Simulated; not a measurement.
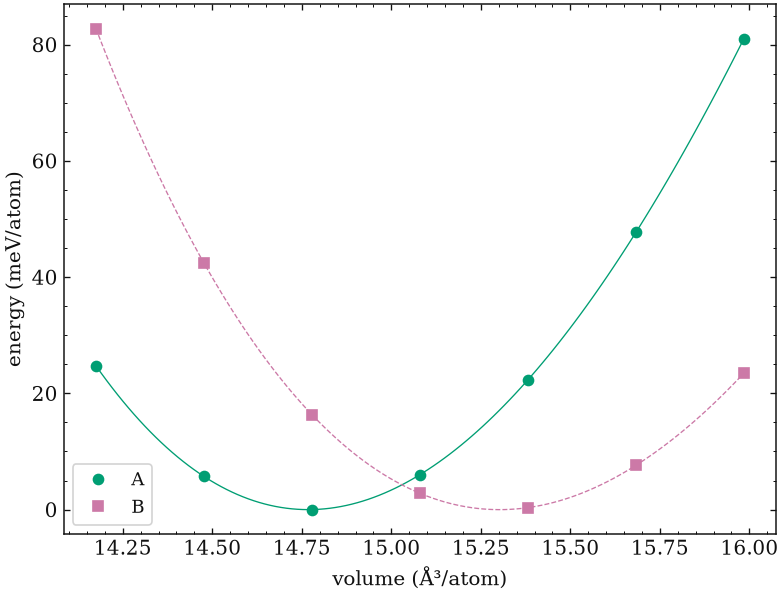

The figure compares two calculations of the energy against volume, each curve from its own zero. The first is for Pt, space group Fm-3m (No. 225).

The cell holds 1 atom.

Calculation: plane-wave DFT, no spin polarisation; energies at scaled volumes of the given cell, shape and fractions fixed, counted from the fit's minimum, third-order Birch-Murnaghan fit. Level: r2SCAN.

| setting | value |
| --- | --- |
| k mesh | 12×12×12 |
| occupations | Fermi–Dirac |
| smearing width | 0.05 eV |
| potentials | built-in PAW |
| wave cutoff | 500 eV |
| density cutoff | 2000 eV |

In the second, the level changes from r2SCAN to LDA. The second calculation uses wave cutoff 420.0 eV.

> Which of A and B is the second calculation, and what did the change do?

A. The equilibrium volume falls from 15.30 to 14.77 Å³/atom (−3.5 %) and the bulk modulus rises from 271 to 306 GPa (+13 %).

For both, limits of the calculation: spin-orbit coupling left out, heavy elements.

V0 and the bulk modulus come from third-order Birch–Murnaghan fits.

Wall-clock times: LDA single point (7 runs), 0.64 to 0.84 s each; r2SCAN single point (7 runs), 1.4 to 1.9 s each; LDA equation of state, 5.1 s; r2SCAN equation of state, 11 s. They ran on 2 threads of Arm Neoverse V1. The times give a sense of scale, and aren't a controlled comparison. The hosts were shared, and the program was a development build.
